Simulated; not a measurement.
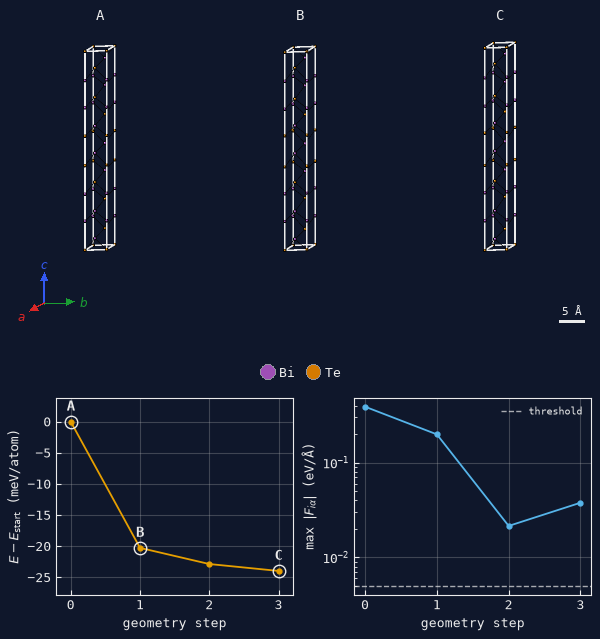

Frames of a relaxation of solid Bi₄Te₃ (set up in R-3m), marked on the history of the run. A ball-and-stick model of the conventional cell (3 times the calculation's cell), seen slightly off an axis. Lengths and directions refer to the drawn axes.

Level of theory: DFT PBE, scalar-relativistic, plane waves, PAW. (plane-wave cutoff 420 eV; k-point mesh 12 × 12 × 12; occupations gaussian; smearing width 0.01 eV; no spin polarisation; cell and atoms relaxed; force threshold 0.005 eV/Å; at most 80 steps)

Question: Describe the path.

Answer: The run was cut off at its time limit before it had confirmed the relaxation, so the last structure need not be the relaxed one. The largest moves relative to the cell, 0.24 Å, are those of Te atoms. Largest moves by element: Te 0.24 Å, Bi 0.14 Å. Cell: a = b 4.451 → 4.514 Å (+1.4 %), c 41.888 → 42.622 Å (+1.8 %). Volume +4.7 %. Near-neighbour distances that change, for instance: Bi–Te 3.404 → 3.660 Å, Bi–Te 3.328 → 3.292 Å, Bi–Bi 3.099 → 3.086 Å, Bi–Te 3.119 → 3.110 Å. Bond angles that change, for instance: Bi–Te–Bi 83.9° → 86.6°, Bi–Te–Bi 96.1° → 93.4°, Te–Bi–Te 83.9° → 86.6°. The space group stays R-3m (No. 166). After 3 geometry steps the energy has fallen by 24.0 meV per atom. Largest force component: 0.39 eV/Å at the start, 0.038 eV/Å at the end. Pressure: 0.97 GPa at the start and 0.10 GPa at the end. Cost: 15 min on 2 threads of Intel(R) Xeon(R) Processor @ 2.50GHz (Skylake/Cascade Lake), with other jobs on the host, peak memory 2 GiB. From step 0 to 1: Te atoms move most (0.19 Å), volume +3.9 %, energy −20.3 meV per atom. From step 1 to 3: Te atoms move most (0.05 Å), volume +0.8 %, energy −3.7 meV per atom.
